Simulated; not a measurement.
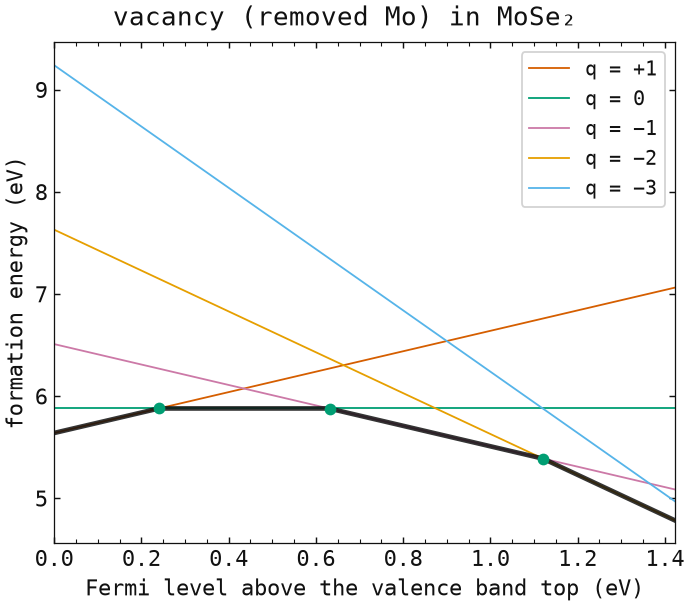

**Figure.** Formation energy of each charge state against the Fermi level for vacancy (removed Mo) in MoSe₂. The thick line follows the lowest charge state; the axis spans the host's computed gap.

The stable charge changes at 0.24 eV (+1/0), 0.63 eV (0/−1) and 1.12 eV (−1/−2) above the valence band top. Of the charges run, the lowest is +1 at the valence band top, −1 at mid-gap and −2 at the conduction band bottom, 1.42 eV higher. With the Fermi level at mid-gap the formation energy is 5.8 eV against the elements' standard states.

Computed with an electronic-structure code: charge states of a point defect in a periodic supercell, each relaxed, energies over the elements' standard states with the Fermi level at the host's valence band top, point-charge and potential alignment terms added, no band filling term, levels over that top; plane waves with PAW datasets; energies extrapolated to zero smearing. Level: PBE, allowed.

host atoms in supercell 39; wave cutoff 420 eV; k mesh 2×2×2; occupations Gaussian; smearing width 0.01 eV; k shift (0.5, 0.5, 0.5) (mesh steps); start displacement 0 Å; defect kind vacancy; removed element Mo; defect place (0.6668, 0.6668, 0.6668) (fraction of the host cell vector); host gap 1.423 eV; static dielectric xx yy zz (15.01, 15.01, 4.16).

Cell as given: a = 7.737 Å, b = 7.737 Å, c = 7.737 Å, α = 24.79°, β = 24.79°, γ = 24.79°; 3 atoms.

Note: a crossing between the sampled k points may be missed; charged cell in a neutralising background; coarse k mesh; fractional moment from partly filled bands; narrow smearing for a metal; small supercell; symmetry that the supercell leaves at the site kept.

Wall times: PBE single point (39 atoms), 51 s on 4 threads of Intel Xeon at 2.5 GHz (Skylake/Cascade Lake); PBE relaxation (5 runs, 38 atoms), 2.8 to 6.9 min each on 4 threads of Intel Xeon 6975P-C (Granite Rapids). Launch command: `dft run input.yaml --threads 4 --pin off --max-ram 10240MiB --backend cpu --events-out ev --progress --plain --runs-dir out`. This isn't a like-for-like benchmark. The machines were shared, so the times are rough. The program was a development build.
